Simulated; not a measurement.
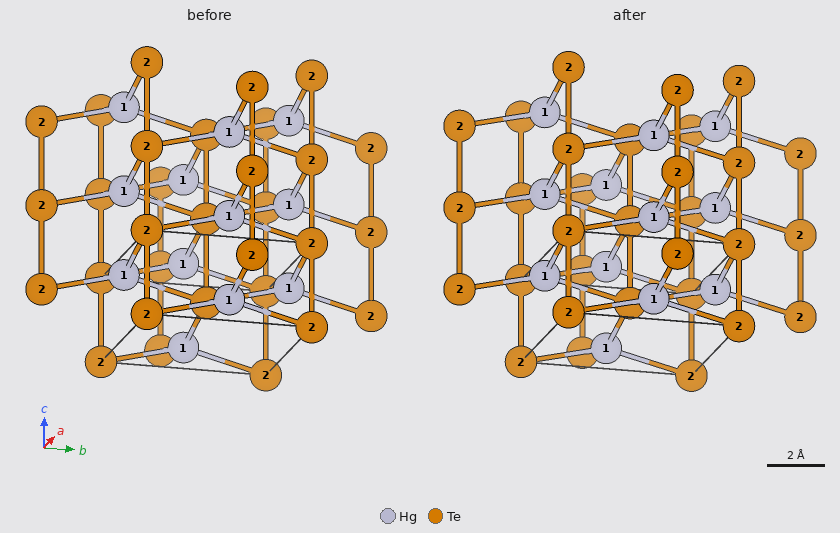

Left: a symmetric starting cell of HgTe. Right: the same structure after one change, at the same scale. Style: ball-and-stick. Shown: the conventional cell (2 times the calculation's cell), repeated 1 × 1 × 3 with one cell outlined, from a free direction. Lengths and directions refer to the drawn axes.

All numbers below come from DFT PBE, scalar-relativistic, plane waves, PAW. Settings: plane-wave cutoff 420 eV; k-point mesh 16 × 16 × 16; occupations gaussian; smearing width 0.1 eV; no spin polarisation.

> Which change leads from the left to the right?

The cell is strained by −2.6 % along c and +3.4 % across it (volume +4.2 %), the atoms keeping their fractional coordinates. No relaxation follows. The starting cell wasn't computed here and needn't be at equilibrium, so pressure and forces aren't due to the change alone.

> And its effect?

The pressure is −1.0 GPa (not all of it need come from the change, since the unchanged cell can be under pressure at this level too). The principal stresses (compression positive) are −0.2 GPa along c and −1.4 GPa across it. All forces vanish by symmetry. Among the bonded contacts that change: Hg–Te 3.144 → 3.240 Å, Te–Te 3.119 → 3.038 Å. The space group stays I-4m2 (No. 119).

Timing: the PBE single point behind this (2 atoms in its input) took 74 s of wall time on one thread (processor not recorded). Command: `dft run input.yaml --threads 1 --pin off --max-ram 1331MiB --backend cpu --events-out ev --progress --plain --runs-dir out`. The program was a development build.
